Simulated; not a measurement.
Cs$_{4}$Ca$_{4}$F$_{11}$ (cell charge +1, with a compensating background) (cell with a defect)

The calculation's input:

```
crystal:
  lattice:
    - [-4.5790334679, 4.5790334679, 4.5790334679]
    - [4.5790334679, -4.5790334679, 4.5790334679]
    - [4.5790334679, 4.5790334679, -4.5790334679]
  atoms:
    - { symbol: Cs, position: [0.0, 0.0, 0.0] }
    - { symbol: Cs, position: [0.5, 0.5, 0.0] }
    - { symbol: Cs, position: [0.5, 0.0, 0.5] }
    - { symbol: Cs, position: [0.0, 0.5, 0.5] }
    - { symbol: Ca, position: [0.5, 0.5, 0.5] }
    - { symbol: Ca, position: [0.0, 0.0, 0.5] }
    - { symbol: Ca, position: [0.0, 0.5, 0.0] }
    - { symbol: Ca, position: [0.5, 0.0, 0.0] }
    - { symbol: F, position: [0.0, 0.75, 0.25] }
    - { symbol: F, position: [0.0, 0.25, 0.75] }
    - { symbol: F, position: [0.5, 0.75, 0.75] }
    - { symbol: F, position: [0.75, 0.5, 0.75] }
    - { symbol: F, position: [0.25, 0.0, 0.75] }
    - { symbol: F, position: [0.5, 0.25, 0.25] }
    - { symbol: F, position: [0.75, 0.0, 0.25] }
    - { symbol: F, position: [0.25, 0.25, 0.5] }
    - { symbol: F, position: [0.75, 0.75, 0.5] }
    - { symbol: F, position: [0.75, 0.25, 0.0] }
    - { symbol: F, position: [0.25, 0.75, 0.0] }
total_charge: 1
basis:
  ecutwfc: 420
kpoints:
  mp_grid: { grid: [4, 4, 4] }
hamiltonian:
  xc: pbe
scf:
  occupations: { method: gaussian, width: 0.05 }
output:
  forces: true
  stress: true
  eigenvalues: true
  write_density: true
  write_potential: true
  elf: true
  volumetric_format: npy
relax:
  adjacent_minimum: "off"
  f_tol: 0.02
  max_steps: 50
```

Run with:

```sh
dft run input.yaml --threads 4 --pin off --max-ram 9216MiB --backend cpu --events-out ev --progress --plain --runs-dir out
```

The fields are those of the relaxed geometry.

Computed with DFT PBE, scalar-relativistic, plane waves, PAW.

> What can the converged valence pseudo-density and electron localisation function tell about the bonding?

Cs–F (3.16 Å): ρ at the midpoint is about 0.1 e/Å³, with its minimum of 0.08 e/Å³ about 1.7 Å from Cs; the ELF is about 0.10 at the midpoint (a largely ionic contact).
Ca–F (2.26 Å): the density is about 0.3 e/Å³ at the midpoint; the ELF is about 0.05 at the midpoint: a largely ionic contact.
Ca–F (2.34 Å): ρ is about 0.24 e/Å³ halfway; the ELF is about 0.05 at the midpoint; a closed-shell, largely ionic contact.
Cs–F (3.32 Å): ρ is about 0.07 e/Å³ halfway, with its minimum of 0.06 e/Å³ about 1.8 Å from Cs; the ELF is about 0.05 at the midpoint; an ionic contact with no shared pair.

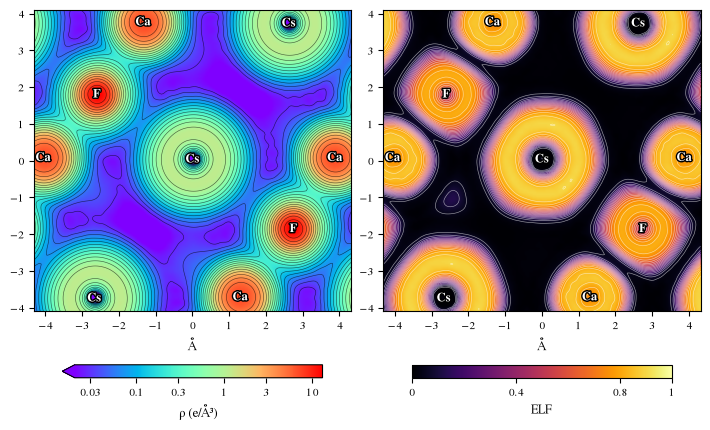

Computed valence pseudo-density and electron localisation function on the (100) plane of the calculation cell, in this order. 

The PBE relaxation behind this (19 atoms in its input) needed 58 s of wall time on 4 threads of Arm Neoverse V2, with a peak memory of 1.3 GiB. The host was shared, so the time is rough. The program was a development build.
